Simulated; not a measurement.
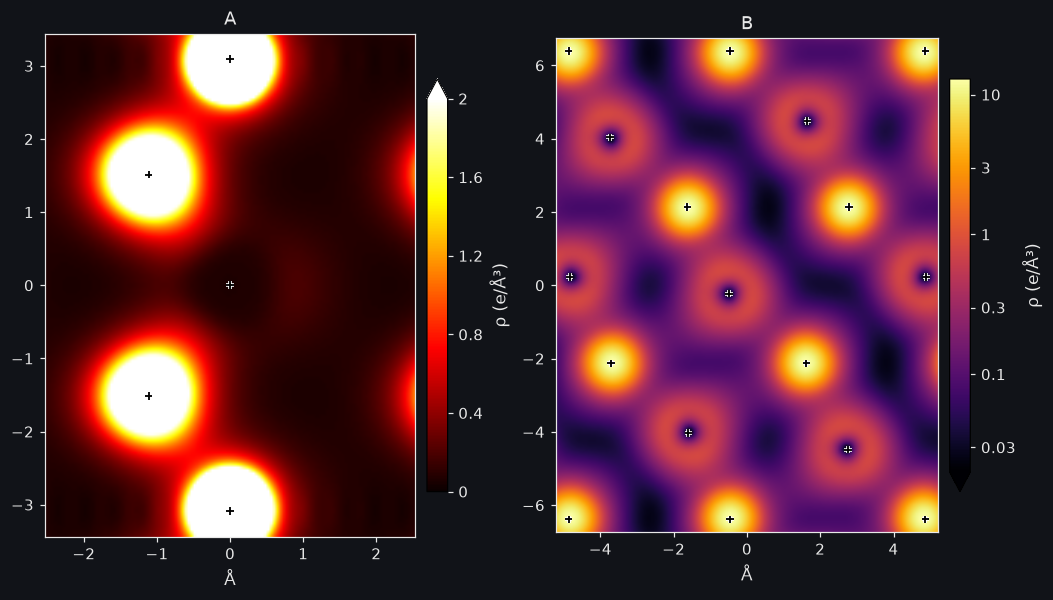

The valence pseudo-density of 2 systems, each on a plane through atoms (crosses mark nuclei in the plane).

Theory: DFT LDA, scalar-relativistic, plane waves, PAW.

System 1: Al$_{3}$GaN$_{4}$, the (011) plane of the conventional cell. Space group P-43m; a cell that goes back to a database of computed crystals (as listed there, or changed since), not necessarily the ambient phase.

```
CELL_PARAMETERS angstrom
4.37022 0.00000 0.00000
0.00000 4.37022 0.00000
0.00000 0.00000 4.37022
ATOMIC_POSITIONS crystal
Al 0.50000 0.50000 0.00000
Al 0.50000 0.00000 0.50000
Al 0.00000 0.50000 0.50000
Ga 0.00000 0.00000 0.00000
N 0.74489 0.74489 0.25511
N 0.74489 0.25511 0.74489
N 0.25511 0.74489 0.74489
N 0.25511 0.25511 0.25511
```

System 2: InP$_{3}$, the (110) plane of the conventional cell. Space group R-3m.

```
In P
1.0
     7.37793    0.00000    0.00000
    -3.68896    6.38947    0.00000
     0.00000    0.00000    9.73699
In P
6 18
Direct
  0.00000 0.00000 0.27358
  0.66667 0.33333 0.60691
  0.33333 0.66667 0.94024
  0.66667 0.33333 0.05976
  0.33333 0.66667 0.39309
  0.00000 0.00000 0.72642
  0.51755 0.48245 0.27639
  0.18422 0.81578 0.60972
  0.85089 0.14911 0.94305
  0.51755 0.03511 0.27639
  0.18422 0.36844 0.60972
  0.85089 0.70177 0.94305
  0.96489 0.48245 0.27639
  0.63156 0.81578 0.60972
  0.29823 0.14911 0.94305
  0.14911 0.85089 0.05695
  0.81578 0.18422 0.39028
  0.48245 0.51755 0.72361
  0.70177 0.85089 0.05695
  0.36844 0.18422 0.39028
  0.03511 0.51755 0.72361
  0.14911 0.29823 0.05695
  0.81578 0.63156 0.39028
  0.48245 0.96489 0.72361
```

Question: Which map belongs to which system?

Answer: Panel A is system 1, Al$_{3}$GaN$_{4}$: the plane holds Al, Ga and N. Al–N (1.88 Å): the density is about 0.7 e/Å³ at the midpoint. Panel B is system 2, InP$_{3}$: the plane holds In and P. In–P (2.61 Å): ρ at the midpoint is about 0.4 e/Å³.

Time and hardware: of two timed runs behind this (LDA cell relaxation; inputs of 8 atoms), the shorter needed 15 s of wall time and the longer 20 s, on 2 threads of AMD EPYC 9R45 (Zen 5) or virtual AMD Turin (Zen 5). Launch command of the longer: `dft run input.yaml --threads 2 --pin off --max-ram 6144MiB --backend cpu --events-out ev --progress --plain --runs-dir out`. The hosts were shared, and the program was a development build.
